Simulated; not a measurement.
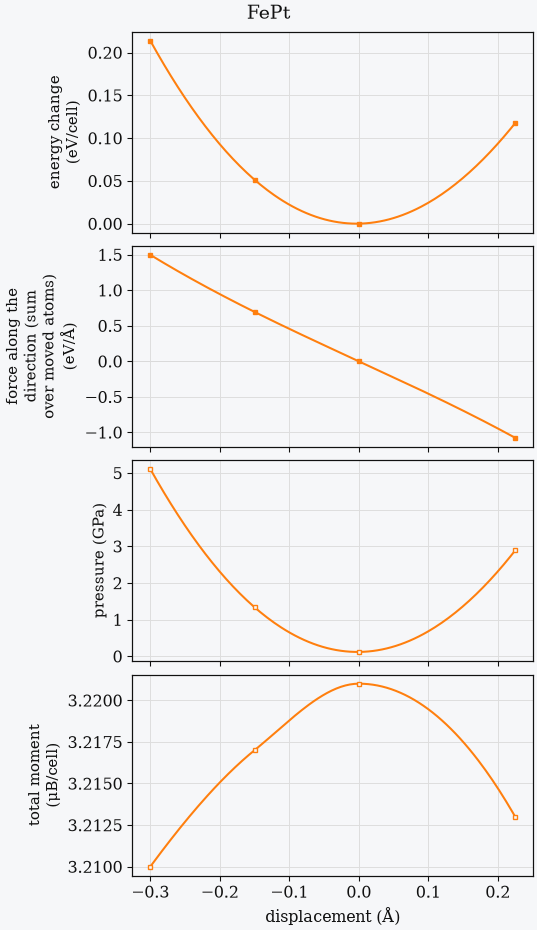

The plot gives the computed energy change, force along the direction (sum over moved atoms), pressure and total moment against displacement for FePt, space group P4/mmm (No. 123).

Cell as given: a = 2.687 Å, b = 2.687 Å, c = 3.717 Å, α = 90.00°, β = 90.00°, γ = 90.00°; 2 atoms.

Computed with an electronic-structure code: all atoms of one element of a crystal moved along a line, all else fixed, by plane-wave density functional theory with PAW datasets, free energies less that of the undisturbed cell, pressure positive in compression; scalar-relativistic. Level: PBEsol, collinear spin.

```tsv
setting	value
wave cutoff	420 eV
k mesh	22×22×16
occupations	Gaussian
smearing width	0.15 eV
k shift	(0, 0, 0) (mesh steps)
start	relaxed
moved element	Fe
direction	(0.7071, 0.7071, 0) (Cartesian unit vector)
```

Give the values behind the plot as a table.

```tsv
displacement (Å)	energy change (eV/cell)	force along the direction (sum over moved atoms) (eV/Å)	pressure (GPa)	total moment (μB/cell)
-0.300	0.2138	1.50	5.109	3.210
-0.150	0.0513	0.69	1.337	3.217
0.000	0.0000	0.00	0.118	3.221
0.225	0.1175	-1.08	2.887	3.213
```

Note: state may not be the lowest.

Cost: 4 of the runs behind this (PBEsol single point; inputs of 2 atoms) took 34 s to 1.9 min of wall time each, on 1 to 2 threads of Arm Neoverse V2 or Intel Xeon 6975P-C (Granite Rapids). The hosts were shared with other jobs. The program was a development build.
